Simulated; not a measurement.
**Run report: Ta₂N, single-point calculation (part 2 of 2)**

The same run, continued: Ta₂N (54 atoms in the cell); DFT PBE, scalar-relativistic, plane waves, PAW, no spin polarisation; cutoff 420 eV, 3×3×1 k-mesh, Gaussian smearing of 0.05 eV. The structure derives from a Materials Project entry.

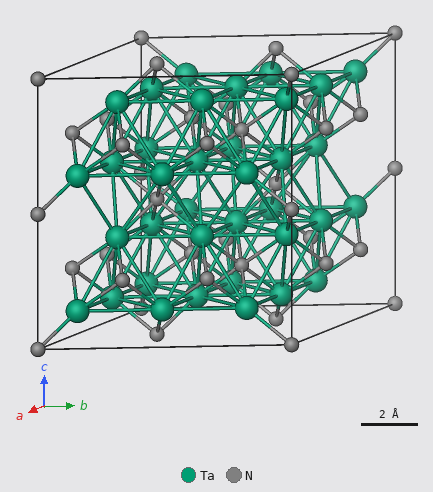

**Figure 1.** The input geometry (ball-and-stick view of the cell of the calculation, seen slightly off an axis). An atom can appear more than once, as a periodic image.

### What the program printed, continued
```
  k-point 0: bands = ["-48.5446", "-48.5109", "-48.5038", "-48.4951", "-48.4951", "-48.4951", "-48.4951", "-48.4948", "-48.4948", "-48.4762", ... 113 levels left out ..., "-14.7389", "-14.7389", "-14.7319", "-14.7319", "-14.7192", "-14.7192", "-14.6998", "-14.6998", "-14.6908", "-14.6908", "-14.6908", "-14.6908", "-14.6359", "-14.6359", "-14.6123", "-14.6123", "-14.6109", "-14.6109", "-14.6109", "-14.6109", "-14.5930", "2.0940", "2.9900", "3.1942", "3.1942", "3.1978", "3.2270", "3.2270", "3.2364",
      "3.2364", "3.2364", "3.2364", "3.2656", "3.2656", "3.2656", "3.2656", "3.4926", "3.5340", "4.0734", "11.3365", "11.4183", "11.4183", "11.5098", "11.5098", "11.5098", "11.5098", "11.5435", "11.5435", "11.7772", "12.1473", "12.1473", "12.3164", "12.3164", "12.3164", "12.3164", "12.6670", "12.6692", "12.6692", "12.9286", "12.9286", "13.0112", "13.0112", "13.0112", "13.0112", "13.0880", "13.0880", "13.1814", "13.1814", "13.1814",
      "13.1814", "13.2102", "13.2102", "13.3346", "13.3346", "13.3346", "13.3346", "13.5616", "13.5922", "13.5922", "13.6181", "13.6181", "13.6970", "13.8740", "13.8740", "13.8891", "14.0046", "14.0232", "14.0232", "14.3204", "14.3204", "14.3204", "14.3204", "14.4417", "14.4417", "15.8226", "15.8226", "15.8226", "15.8226", "16.0044", "16.0044", "16.0302", "16.0302", "16.5540", "16.5540", "16.6638", "16.6638", "16.6638", "16.6638", "16.7155",
      "16.9170", "16.9728", "16.9837", "16.9837", "16.9837", "16.9837", "17.1736", "17.1736", "17.1736", "17.1736", "17.2138", "17.2138", "17.2509", "17.2509", "17.4329", "17.6075", "17.6075", "17.6574", "17.6574", "17.9014", "17.9014", "18.0210", "18.0250", "18.0250", "18.0250", "18.0250", "18.1299", "18.1299", "18.2254", "18.2906", "18.2906", "18.4281", "18.4281", "18.4281", "18.4281", "18.4793", "18.4793", "18.9439", "19.0815", "19.3882",
      "19.3882", "19.3975", "19.3975", "19.3975", "19.3975", "19.4987", "19.7774", "19.7774", "20.5132", "20.5132", "20.5866", "20.5866", "20.6052", "20.6052", "20.6052", "20.6052", "20.6689", "20.6689", "20.7140", "20.7140", "20.7360", "21.0005", "21.0005", "21.1816", "21.1816", "21.1816", "21.1816", "21.5360", "21.5360", "21.6022", "21.6022", "21.7356", "21.7356", "21.7356", "21.7356", "21.9079", "21.9079", "22.0027", "22.0027", "22.3694",
      "22.3694", "22.3694", "22.3694", "22.5705", "22.5705", "22.6403", "22.6403", "22.6615", "22.6615", "22.7025", "22.7025"]
  k-point 1: bands = ["-48.5373", "-48.5184", "-48.5054", "-48.5030", "-48.5028", "-48.4987", "-48.4915", "-48.4859", "-48.4818", "-48.4817", ... 113 levels left out ..., "-14.7604", "-14.7545", "-14.7382", "-14.7328", "-14.7244", "-14.7221", "-14.7175", "-14.7164", "-14.7070", "-14.6918", "-14.6882", "-14.6714", "-14.6531", "-14.6409", "-14.6374", "-14.6333", "-14.6269", "-14.6238", "-14.6040", "-14.6021", "-14.5968", "2.2804", "2.7424", "3.0025", "3.0397", "3.1455", "3.1813", "3.1962", "3.1970",
      "3.1976", "3.1996", "3.2823", "3.3385", "3.3804", "3.4643", "3.4702", "3.5670", "3.6170", "3.9450", "11.3023", "11.4132", "11.5896", "11.6070", "11.6218", "11.6874", "11.7556", "11.7691", "11.9017", "11.9214", "12.0992", "12.1242", "12.1391", "12.1420", "12.1779", "12.2989", "12.3083", "12.3095", "12.5548", "12.5976", "12.6761", "12.7480", "12.8115", "12.8284", "12.8622", "12.9894", "13.1034", "13.1169", "13.1411", "13.2220",
      "13.2345", "13.2847", "13.3076", "13.3713", "13.3874", "13.4589", "13.4775", "13.5730", "13.6272", "13.7472", "13.7537", "13.8067", "13.8124", "13.8380", "13.9857", "13.9959", "14.0628", "14.1047", "14.2048", "14.2093", "14.2713", "14.3060", "14.3225", "14.3721", "14.5527", "15.4211", "15.6693", "15.9274", "15.9856", "15.9945", "16.1209", "16.1697", "16.2746", "16.4292", "16.4610", "16.6474", "16.6845", "16.7306", "16.7306", "16.8153",
      "16.8687", "16.9020", "16.9137", "16.9404", "16.9682", "17.0268", "17.0742", "17.0826", "17.1889", "17.2655", "17.2895", "17.3338", "17.3708", "17.5012", "17.5113", "17.6038", "17.6955", "17.7065", "17.8056", "17.8437", "17.8707", "17.8864", "17.9388", "17.9430", "17.9508", "17.9601", "18.0062", "18.0744", "18.2684", "18.2721", "18.3150", "18.3764", "18.3781", "18.4036", "18.4168", "18.5008", "18.6112", "18.7213", "18.7780", "18.9403",
      "18.9617", "18.9785", "19.5062", "19.5841", "19.6855", "19.7493", "19.7848", "19.9016", "20.1147", "20.1426", "20.2095", "20.2651", "20.2765", "20.2978", "20.3109", "20.4737", "20.4821", "20.6136", "20.6364", "20.7895", "20.8644", "20.9038", "20.9428", "20.9670", "20.9975", "21.0005", "21.0031", "21.0327", "21.2766", "21.4798", "21.4840", "21.6551", "21.8323", "21.8494", "21.8951", "21.9198", "21.9559", "21.9752", "22.0633", "22.1064",
      "22.2490", "22.2931", "22.3571", "22.3756", "22.4734", "22.4913", "22.4934", "22.5226", "22.5259", "22.5464", "22.5856"]
  k-point 2: bands = ["-48.5242", "-48.5242", "-48.5242", "-48.4958", "-48.4958", "-48.4958", "-48.4898", "-48.4898", "-48.4898", "-48.4835", ... 113 levels left out ..., "-14.7457", "-14.7457", "-14.7457", "-14.7441", "-14.7441", "-14.7441", "-14.7126", "-14.7126", "-14.7126", "-14.6758", "-14.6758", "-14.6758", "-14.6462", "-14.6462", "-14.6462", "-14.6422", "-14.6422", "-14.6422", "-14.6008", "-14.6008", "-14.6008", "2.6024", "2.6024", "2.6024", "3.1174", "3.1174", "3.1174", "3.1994", "3.1994",
      "3.1994", "3.3738", "3.3738", "3.3738", "3.3866", "3.3866", "3.3866", "3.7385", "3.7385", "3.7385", "11.5173", "11.5173", "11.5173", "11.6364", "11.6364", "11.6364", "11.9435", "11.9435", "11.9435", "12.0630", "12.0630", "12.0630", "12.1274", "12.1274", "12.1274", "12.3122", "12.3122", "12.3122", "12.5332", "12.5332", "12.5332", "12.5487", "12.5487", "12.5487", "12.9097", "12.9097", "12.9097", "13.0533", "13.0533", "13.0533",
      "13.3628", "13.3628", "13.3628", "13.3676", "13.3676", "13.3676", "13.6751", "13.6751", "13.6751", "13.9265", "13.9265", "13.9265", "13.9464", "13.9464", "13.9464", "14.0504", "14.0504", "14.0504", "14.1796", "14.1796", "14.1796", "14.2390", "14.2390", "14.2390", "15.1949", "15.1949", "15.1949", "15.9750", "15.9750", "15.9750", "16.3990", "16.3990", "16.3990", "16.4583", "16.4583", "16.4583", "16.6517", "16.6517", "16.6517", "16.7764",
      "16.7764", "16.7764", "16.9439", "16.9439", "16.9439", "17.2834", "17.2834", "17.2834", "17.3034", "17.3034", "17.3034", "17.4112", "17.4112", "17.4112", "17.5857", "17.5857", "17.5857", "17.6546", "17.6546", "17.6546", "17.8816", "17.8816", "17.8816", "17.8981", "17.8981", "17.8981", "17.9285", "17.9285", "17.9285", "18.4918", "18.4918", "18.4918", "18.5108", "18.5108", "18.5108", "18.6555", "18.6555", "18.6555", "18.6621", "18.6621",
      "18.6621", "19.4761", "19.4761", "19.4761", "19.6658", "19.6658", "19.6658", "19.8798", "19.8798", "19.8798", "20.0524", "20.0524", "20.0524", "20.1721", "20.1721", "20.1721", "20.5575", "20.5575", "20.5575", "20.5943", "20.5943", "20.5943", "20.9618", "20.9618", "20.9618", "21.3337", "21.3337", "21.3337", "21.6946", "21.6946", "21.6946", "21.7028", "21.7028", "21.7028", "21.8241", "21.8241", "21.8241", "21.8316", "21.8316", "21.8316",
      "22.0714", "22.0714", "22.0714", "22.3911", "22.3911", "22.3911", "22.4865", "22.4865", "22.4865", "22.5866", "22.5866"]
```

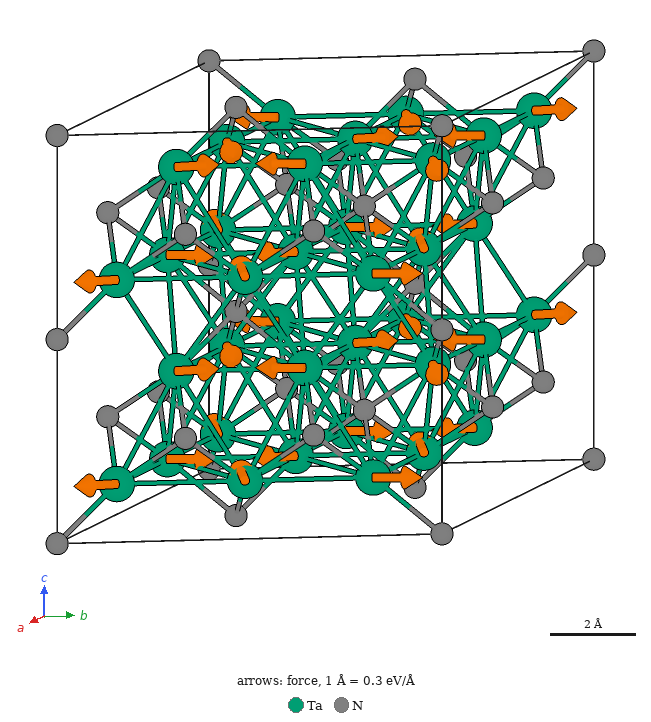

**Figure 2.** Forces on the atoms as orange arrows (ball-and-stick view of the cell of the calculation, seen slightly off an axis). The largest act on all 36 Ta atoms (0.39 eV/Å). Atoms are counted from 1 in the order of the input and aren't labelled in the picture. 

This output came from the following input.

### Input
```yaml
crystal:
  lattice:
    - [7.944858, 4.586966, 0.0]
    - [-7.944858, 4.586966, 0.0]
    - [0.0, 0.0, 9.878365]
  atoms:
    - { symbol: Ta, position: [0.110908, 0.555454, 0.376809] }
    - { symbol: Ta, position: [0.110908, 0.555454, 0.876809] }
    - { symbol: Ta, position: [0.444241, 0.222121, 0.376809] }
    - { symbol: Ta, position: [0.444241, 0.222121, 0.876809] }
    - { symbol: Ta, position: [0.777574, 0.888787, 0.376809] }
    - { symbol: Ta, position: [0.777574, 0.888787, 0.876809] }
    - { symbol: Ta, position: [0.111213, 0.222426, 0.376809] }
    - { symbol: Ta, position: [0.111213, 0.222426, 0.876809] }
    - { symbol: Ta, position: [0.444546, 0.889092, 0.376809] }
    - { symbol: Ta, position: [0.444546, 0.889092, 0.876809] }
    - { symbol: Ta, position: [0.777879, 0.555759, 0.376809] }
    - { symbol: Ta, position: [0.777879, 0.555759, 0.876809] }
    - { symbol: Ta, position: [0.111213, 0.888787, 0.376809] }
    - { symbol: Ta, position: [0.111213, 0.888787, 0.876809] }
    - { symbol: Ta, position: [0.444546, 0.555454, 0.376809] }
    - { symbol: Ta, position: [0.444546, 0.555454, 0.876809] }
    - { symbol: Ta, position: [0.777879, 0.222121, 0.376809] }
    - { symbol: Ta, position: [0.777879, 0.222121, 0.876809] }
    - { symbol: Ta, position: [0.222426, 0.111213, 0.123191] }
    - { symbol: Ta, position: [0.222426, 0.111213, 0.623191] }
    - { symbol: Ta, position: [0.555759, 0.777879, 0.123191] }
    - { symbol: Ta, position: [0.555759, 0.777879, 0.623191] }
    - { symbol: Ta, position: [0.889092, 0.444546, 0.123191] }
    - { symbol: Ta, position: [0.889092, 0.444546, 0.623191] }
    - { symbol: Ta, position: [0.222121, 0.444241, 0.123191] }
    - { symbol: Ta, position: [0.222121, 0.444241, 0.623191] }
    - { symbol: Ta, position: [0.555454, 0.110908, 0.123191] }
    - { symbol: Ta, position: [0.555454, 0.110908, 0.623191] }
    - { symbol: Ta, position: [0.888787, 0.777574, 0.123191] }
    - { symbol: Ta, position: [0.888787, 0.777574, 0.623191] }
    - { symbol: Ta, position: [0.222121, 0.777879, 0.123191] }
    - { symbol: Ta, position: [0.222121, 0.777879, 0.623191] }
    - { symbol: Ta, position: [0.555454, 0.444546, 0.123191] }
    - { symbol: Ta, position: [0.555454, 0.444546, 0.623191] }
    - { symbol: Ta, position: [0.888787, 0.111213, 0.123191] }
    - { symbol: Ta, position: [0.888787, 0.111213, 0.623191] }
    - { symbol: "N", position: [0.0, 0.333333, 0.25] }
    - { symbol: "N", position: [0.0, 0.333333, 0.75] }
    - { symbol: "N", position: [0.333333, 0.0, 0.25] }
    - { symbol: "N", position: [0.333333, 0.0, 0.75] }
    - { symbol: "N", position: [0.666667, 0.666667, 0.25] }
    - { symbol: "N", position: [0.666667, 0.666667, 0.75] }
    - { symbol: "N", position: [0.0, 0.666667, 0.25] }
    - { symbol: "N", position: [0.0, 0.666667, 0.75] }
    - { symbol: "N", position: [0.333333, 0.333333, 0.25] }
    - { symbol: "N", position: [0.333333, 0.333333, 0.75] }
    - { symbol: "N", position: [0.666667, 0.0, 0.25] }
    - { symbol: "N", position: [0.666667, 0.0, 0.75] }
    - { symbol: "N", position: [0.0, 0.0, 0.0] }
    - { symbol: "N", position: [0.0, 0.0, 0.5] }
    - { symbol: "N", position: [0.333333, 0.666667, 0.0] }
    - { symbol: "N", position: [0.333333, 0.666667, 0.5] }
    - { symbol: "N", position: [0.666667, 0.333333, 0.0] }
    - { symbol: "N", position: [0.666667, 0.333333, 0.5] }
basis:
  ecutwfc: 420
  fft_grid_basis: typed
kpoints:
  mp_grid: { grid: [3, 3, 1] }
hamiltonian:
  xc: pbe
  pseudopotentials: { kind: paw }
scf:
  occupations: { method: gaussian, width: 0.05 }
output:
  forces: true
  stress: false
  eigenvalues: true
  bader: false
  write_density: true
  volumetric_format: npy
```

Launch command:
```bash
dft run input.yaml --threads 8 --pin off --max-ram 16384MiB --backend cpu --events-out ev --progress --plain --runs-dir out
```

### Results in brief

| quantity | value |
| --- | --- |
| outcome | converged |
| space group (tolerance 0.01 Å) | P-31m (162) |
| electrons treated | 558 |
| free energy | −364522.1565 eV |
| Fermi energy | 19.820 eV |
| gap on the k-point mesh | none (metallic) |
| largest force (length of the vector) | 0.388 eV/Å |
| hardware | 8 threads of Arm Neoverse V2, 24 GiB of memory available, shared host |
| wall time | 21 s (CPU time 1.7 min) |
| peak memory | 3.3 GiB |

### Notes

Warnings of the run: the structure was made exactly symmetric. Spin–orbit coupling is left out, which matters for Ta. The k-point mesh is coarse for a cell of this size, so the results may not be converged.
